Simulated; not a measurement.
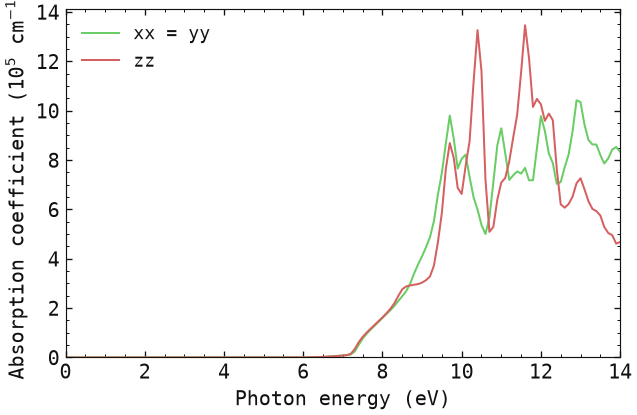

Optical absorption coefficient from interband transitions, 10×10×10 mesh, 0.1 eV broadening.

Calculation on SiO2, space group I-42d, 6 atoms in the cell.

DFT PBE, scalar-relativistic, plane waves, PAW, no spin polarisation, 6×6×6 k mesh, Gaussian smearing of 0.01 eV.

Question: Where does absorption set in?

Answer: The smallest direct gap is 5.73 eV; the absorption coefficient reaches a twentieth of its peak at about 7.4 eV, so absorption builds up slowly above the gap.

Question: What does the number of distinct curves say about the crystal?

Answer: Two diagonal components agree and the third differs: the response is uniaxial.

Question: Where are the main peaks of the absorption coefficient?

Answer: The most prominent peaks of the absorption coefficient (xx = yy) lie at 9.7 eV (9.8), 11.0 eV (9.3), 12.0 eV (9.8) and 12.9 eV (10), heights in 10⁵ cm⁻¹. For zz they lie at 9.7 eV (8.7), 10.4 eV (13) and 11.6 eV (13).

Question: Does it absorb visible light at this level?

Answer: It doesn't absorb visible light: direct transitions start above 3.2 eV, in the ultraviolet.

Independent particles: no excitons or local fields.

The PBE single point behind this (6 atoms in its input) needed 60 s of wall time on 2 threads of Arm Neoverse V2, with a peak memory of 1.3 GiB. Command: `dft run input.yaml --threads 2 --pin off --max-ram 7168MiB --backend cpu --events-out ev --progress --plain --runs-dir out`. The host was shared, and the program was a development build.
